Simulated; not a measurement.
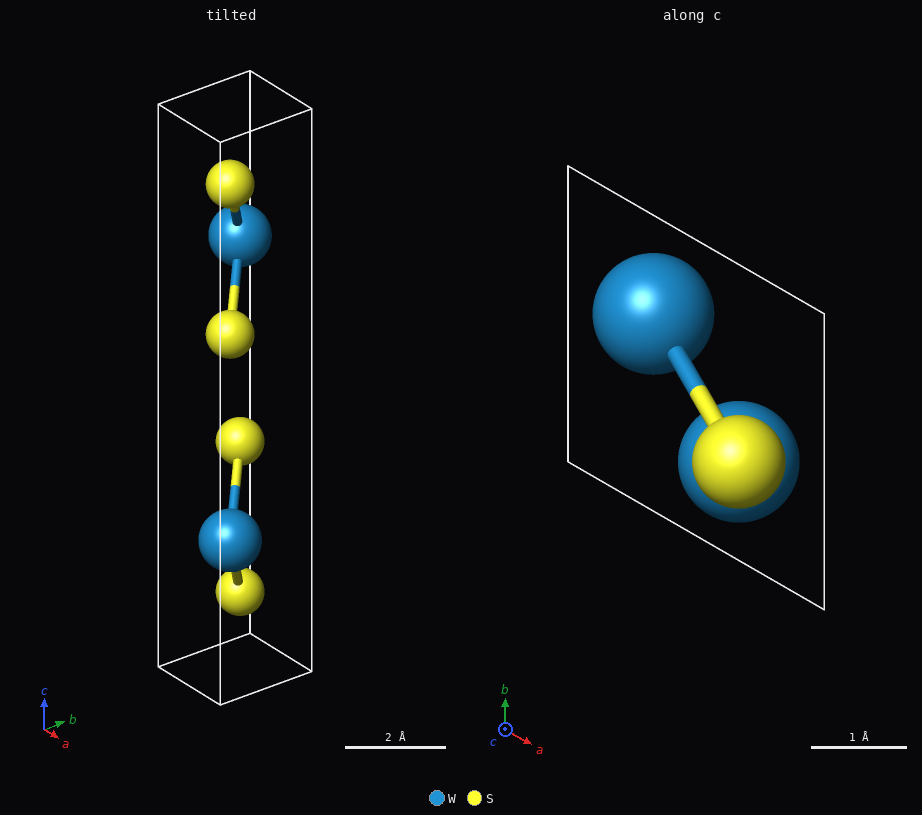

A ball-and-stick picture of a crystal structure, seen slightly off an axis and along the c axis. The parallelepiped is the unit cell. Cell: a = 3.11 Å, b = 3.11 Å, c = 11.78 Å, α = 90.00°, β = 90.00°, γ = 120.00°.

It goes back to a structure listed in the Materials Project. Earlier steps of the study may have refined or changed the cell and positions. It went into a calculation with the program.

Question: Summary of the structure:

Answer: The compound is WS2. Within 0.01 Å the space group is P6_3/mmc (No. 194), primitive hexagonal: 2H molybdenite (MoS₂) type. In the cell are 2 W, 4 S, which makes 2 formula units. The neighbours of W are six S in a trigonal prismatic arrangement at about 2.4 Å. S is coordinated by three W in a trigonal pyramidal arrangement at about 2.4 Å. Some metal-metal contacts may not be counted. The contacts within bonding distance build WS2 layers parallel to (001).

The numbers come from DFT PBEsol+D3(BJ), scalar-relativistic, plane waves, PAW, using a 420 eV plane-wave basis, k-mesh 12×12×4, Gaussian smearing of 0.02 eV, no spin polarisation.

Question: Classify it as metallic or gapped, with the value.

Answer: A semiconductor at this level, with a gap of 0.66 eV, indirect.

Question: What charge does Bader's analysis assign to each element?

Answer: W +1.31 e; S -0.65 e.

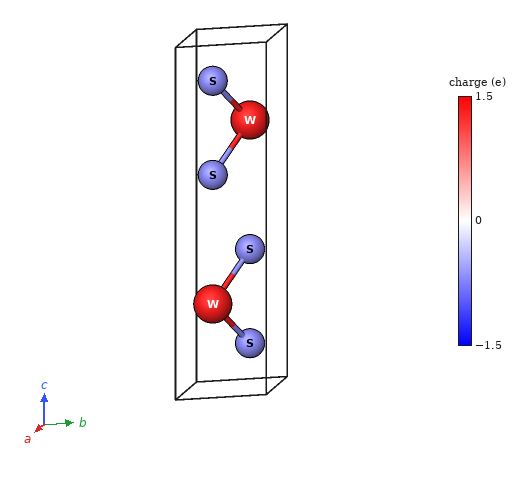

The atoms coloured by those charges. The run's cell of 6 atoms is drawn.

Question: Is the structure in equilibrium?

Answer: Yes. All forces vanish to within 0.01 eV/Å. The pressure is 0.0 GPa, close to zero.

Time and hardware: the PBEsol+D3(BJ) single point behind this (6 atoms in its input) took 62 s of wall time on one thread of Intel Xeon 6975P-C (Granite Rapids), with a peak memory of 0.75 GiB. Command: `dft run input.yaml --threads 1 --pin off --max-ram 2560MiB --backend cpu --events-out ev --progress --plain --runs-dir out`. The host was shared, and the program was a development build.
